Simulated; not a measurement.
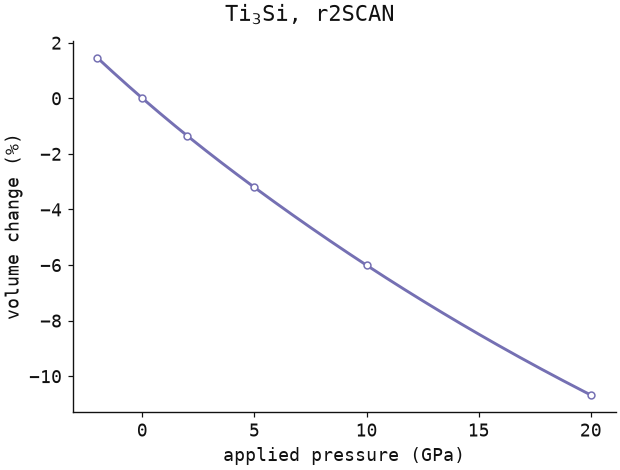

Plotted: volume change against applied pressure for Ti₃Si, space group P6_3/mmc (No. 194).

The given structure:
```cif
data_structure
_symmetry_space_group_name_H-M 'P 1'
_symmetry_Int_Tables_number 1
_cell_length_a 5.6286
_cell_length_b 5.6286
_cell_length_c 4.5039
_cell_angle_alpha 90.000
_cell_angle_beta 90.000
_cell_angle_gamma 120.000
_cell_volume 123.57
loop_
_atom_site_label
_atom_site_type_symbol
_atom_site_fract_x
_atom_site_fract_y
_atom_site_fract_z
_atom_site_occupancy
Ti1 Ti 0.34370 0.17180 0.75000 1
Ti2 Ti 0.82820 0.17180 0.75000 1
Ti3 Ti 0.82820 0.65630 0.75000 1
Ti4 Ti 0.65630 0.82820 0.25000 1
Ti5 Ti 0.17180 0.82820 0.25000 1
Ti6 Ti 0.17180 0.34370 0.25000 1
Si1 Si 0.33333 0.66667 0.75000 1
Si2 Si 0.66667 0.33333 0.25000 1
```

Computed with an electronic-structure code: volume, enthalpy and cell of a crystal along a series of hydrostatic pressures at zero temperature, keeping its symmetry; changes are against the given cell; the k mesh follows the cell and the gap; plane waves with PAW datasets, Γ-centred k mesh; energies extrapolated to zero smearing. Level: r2SCAN, no spin polarisation.

wave cutoff 500 eV; occupations Gaussian; k mesh at zero pressure 6×6×8; smearing width at zero pressure 0.1 eV.

From this curve and the settings, what does the calculation give for the change of a, change of c and enthalpy change at the same points?

The change of a falls from 0.49 % at applied pressure −2 GPa to −3.81 % at 20 GPa. The change of c falls from 0.47 % at applied pressure −2 GPa to −3.47 % at 20 GPa. The enthalpy change rises from −0.19 eV/atom at applied pressure −2 GPa to 1.82 eV/atom at 20 GPa.

| applied pressure (GPa) | change of a (%) | change of c (%) | enthalpy change (eV/atom) |
| --- | --- | --- | --- |
| −2 | 0.49 | 0.47 | −0.19 |
| 0 | 0.00 | 0.00 | 0.00 |
| 2 | −0.46 | −0.44 | 0.19 |
| 5 | −1.10 | −1.04 | 0.47 |
| 10 | −2.09 | −1.96 | 0.93 |
| 20 | −3.81 | −3.47 | 1.82 |

Time and hardware: 6 timed runs behind this (inputs of 8 atoms) took 39 to 49 s of wall time each (median 47 s), on 2 threads of Intel Xeon Platinum 8259CL (Skylake/Cascade Lake). For example: r2SCAN cell relaxation, 46 s. Launch command: `dft run input.yaml --threads 2 --pin off --max-ram 5120MiB --backend cpu --events-out ev --progress --plain --runs-dir out`. The hosts were shared, so the times are rough. The program was a development build.
